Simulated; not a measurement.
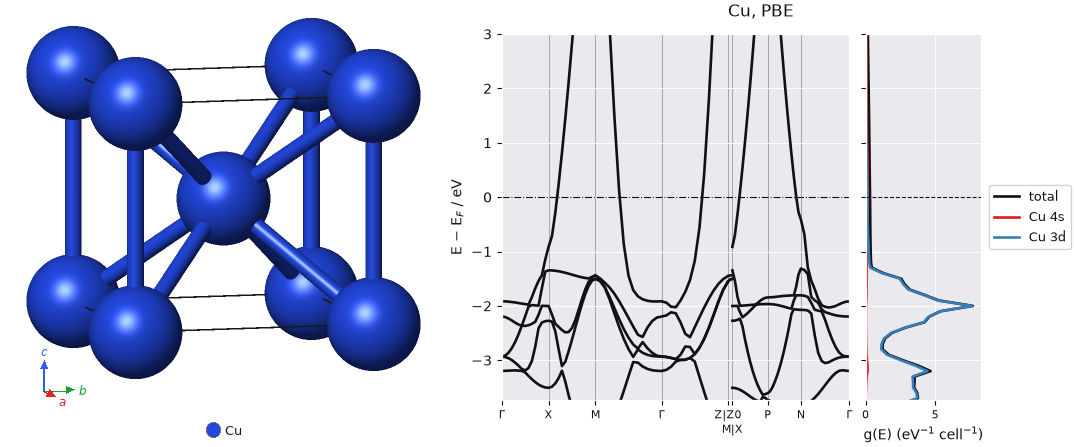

Band structure and density of states of Cu, space group I4/mmm (No. 139), 1 atom in the cell, beside the structure. Computed with an electronic-structure code: DFT PBE, scalar-relativistic, plane waves, PAW, no spin polarisation, 20×20×20 k mesh, 420 eV cutoff, Gaussian smearing of 0.1 eV. Energies are counted from the Fermi level. The partial curves are projected on Löwdin-orthogonalised atomic shells; they sum to less than the total at higher energies, where shells without a projector contribute.

A metal: 1 band crosses the Fermi level along this path. Bands cross the Fermi level on X–M, M–Γ, Γ–Z, X–P and P–N, and not on Γ–X, Z0–M and N–Γ. The density of states at the Fermi level is about 0.32 per eV and cell (mean within 0.25 eV). By projected weight, the states within 0.3 eV of the Fermi level are Cu 4s (55 %) and Cu 3d (45 %); the projections cover about 75 % of the total there.

Timing: a run of the PBE single point behind this took 35 s of wall time on one thread of Intel Xeon Platinum 8259CL (Skylake/Cascade Lake), with a peak memory of 0.54 GiB. The host was shared, and the program was a development build.
